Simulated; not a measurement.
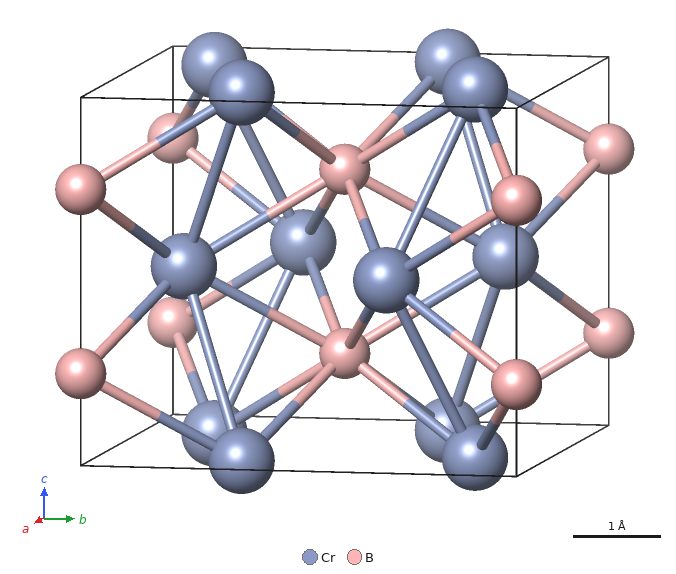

View slightly off an axis, drawn as a ball-and-stick model. The frame is the conventional unit cell; atoms at its boundary are shown with their periodic copies. Cell: a = 5.13 Å, b = 5.13 Å, c = 4.27 Å, α = 90.00°, β = 90.00°, γ = 90.00°.

The starting point was a structure as deposited in the Crystallography Open Database. Earlier steps of the study may have refined or changed the cell and positions. It was run through an electronic-structure code as a DFT input.

> Caption:

The material is Cr$_{2}$B. Space group: I4/mcm (No. 140). Lattice: body-centred tetragonal. With Z = 4, the cell contains 8 Cr, 4 B. Cr is coordinated by four B and three Cr (about 2.2 Å to B, 2.4 to 2.5 Å to Cr). B is surrounded by eight Cr at about 2.2 Å. Some metal-metal contacts may not be counted. The bonds build a three-dimensional framework.

Method used: DFT PBE, scalar-relativistic, plane waves, PAW. It ran with an energy cutoff of 420 eV, k-points about 0.19 Å⁻¹ apart, Gaussian smearing of 0.1 eV, no spin polarisation (a spin-restricted run, not always the ground state).

> Predict the gap.

No gap: in this calculation bands cross the Fermi level.

> List the Bader charges.

Cr +0.51 e; B -1.02 e.

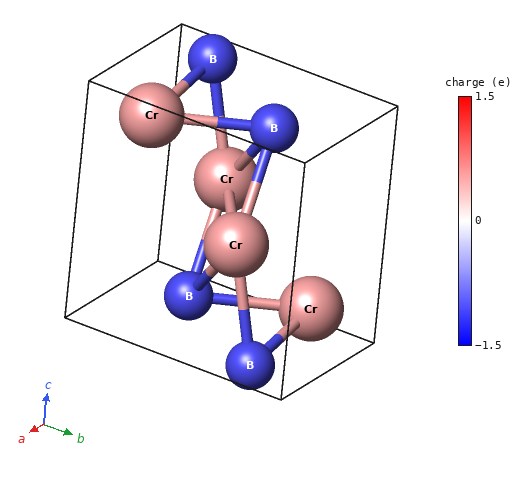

The atoms coloured by those charges. The run's cell of 6 atoms is drawn, so axes and origin can differ from the first picture.

> Has the structure come to rest?

Yes. All forces vanish to within 0.01 eV/Å. The pressure is 0.0 GPa, close to zero.

Time and hardware: the PBE single point behind this (6 atoms in its input) took 49 s of wall time on 2 threads of Arm Neoverse V1, with a peak memory of 0.64 GiB. The command was `dft run input.yaml --threads 2 --pin off --max-ram 5120MiB --backend cpu --events-out ev --progress --plain --runs-dir out`. The host was shared with other jobs. The program was a development build.
